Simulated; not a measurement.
System: Ag, space group Im-3m (No. 229).

The given structure:
```
Ag
1.0
    -1.61260    1.61260    1.61260
     1.61260   -1.61260    1.61260
     1.61260    1.61260   -1.61260
Ag
1
Cartesian
  0.0000 0.0000 0.0000
```

Input of one of the runs behind the figure:
```
crystal:
  lattice:
    - [-1.5663844342, 1.5663844342, 1.5663844342]
    - [1.5663844342, -1.5663844342, 1.5663844342]
    - [1.5663844342, 1.5663844342, -1.5663844342]
  atoms:
    - { symbol: Ag, position: [0.0, 0.0, 0.0] }
basis:
  ecutwfc: 420
kpoints:
  mp_grid: { grid: [18, 18, 18] }
hamiltonian:
  xc: pbesol
scf:
  occupations: { method: gaussian, width: 0.1 }
output:
  forces: true
  stress: true
  eigenvalues: true
relax:
  adjacent_minimum: "off"
  f_tol: 0.008
  max_steps: 50
  cell: { stress_tol: 0.08, p_target: 12.0 }
```

Command:
```bash
dft run input.yaml --threads 1 --pin off --max-ram 2560MiB --backend cpu --events-out ev --progress --plain --runs-dir out
```

Computed with an electronic-structure code: volume, enthalpy and cell of a crystal along a series of hydrostatic pressures at zero temperature, keeping its symmetry; changes are against the given cell; the k mesh follows the cell and the gap; plane waves with PAW datasets, Γ-centred k mesh. Level: PBEsol, no spin polarisation.

```json
{"setting": "wave cutoff", "value": "420 eV"}
{"setting": "occupations", "value": "Gaussian"}
{"setting": "k mesh at zero pressure", "value": "18×18×18"}
{"setting": "smearing width at zero pressure", "value": "0.1 eV"}
```

The change of b equals the change of a; the change of c equals the change of a.

Predict the volume change and change of a against applied pressure. The applied pressure takes the values −1, 0, 1, 4, 12, 25, 50, 90 GPa.

The volume change falls from 0.86 % at applied pressure −1 GPa to −27.30 % at 90 GPa. The change of a falls from 0.29 % at applied pressure −1 GPa to −10.08 % at 90 GPa. The solid is metallic at every point.

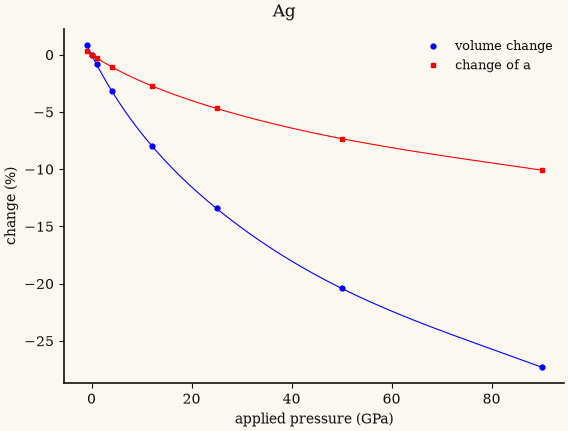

Note: far from the equilibrium volume.

Time and hardware: 8 timed runs behind this took 4.1 to 18 s of wall time each (median 5.5 s), on one thread of Arm Neoverse V1 or Intel Xeon 6975P-C (Granite Rapids). For example: PBEsol cell relaxation, 18 s. The hosts were shared with other jobs. The program was a development build.
